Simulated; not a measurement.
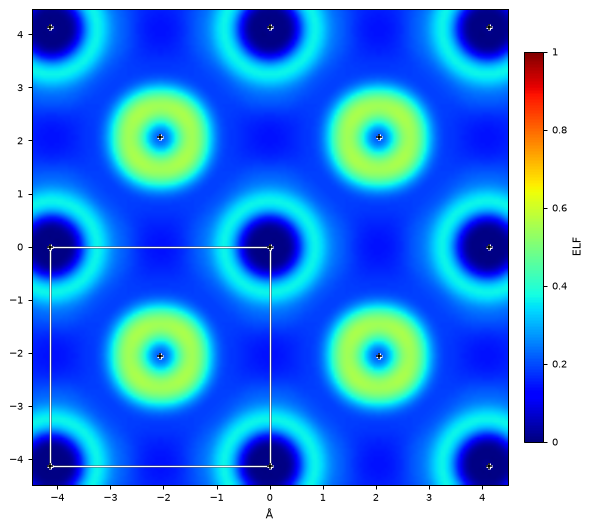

The ELF on a plane through atoms (crosses mark nuclei in the plane).

The calculation used DFT PBEsol, scalar-relativistic, plane waves, PAW.

Candidates:
A. Ga, a = 4.42 Å, b = 7.53 Å, c = 4.44 Å, α = 90.00°, β = 90.00°, γ = 90.00°. Space group Cmce; changed on purpose from its base cell (volume × 0.97, shape and atoms relaxed).
B. Hf$_{3}$Si$_{2}$, a = 6.98 Å, b = 6.98 Å, c = 3.61 Å, α = 90.00°, β = 90.00°, γ = 90.00°. Space group P4/mbm; a structure from a database of computed crystals, not necessarily the ambient phase.
C. TlPd$_{3}$, a = 4.13 Å, b = 4.13 Å, c = 7.55 Å, α = 90.00°, β = 90.00°, γ = 90.00°. Space group I4/mmm; computed without spin polarisation.

**Which system is this?**

Candidate C: TlPd$_{3}$ on the (001) plane of the conventional cell, which holds Tl and Pd. Tl–Pd (2.92 Å): the ELF is about 0.20 at the midpoint (no localised pair shows between them).

Run times: 3 timed runs behind this (inputs of 4 to 10 atoms) took 96 s to 5.5 min of wall time each, on 1 to 2 threads of Arm Neoverse V1 or Arm Neoverse V2. The hosts were shared, so the times are rough. The program was a development build.
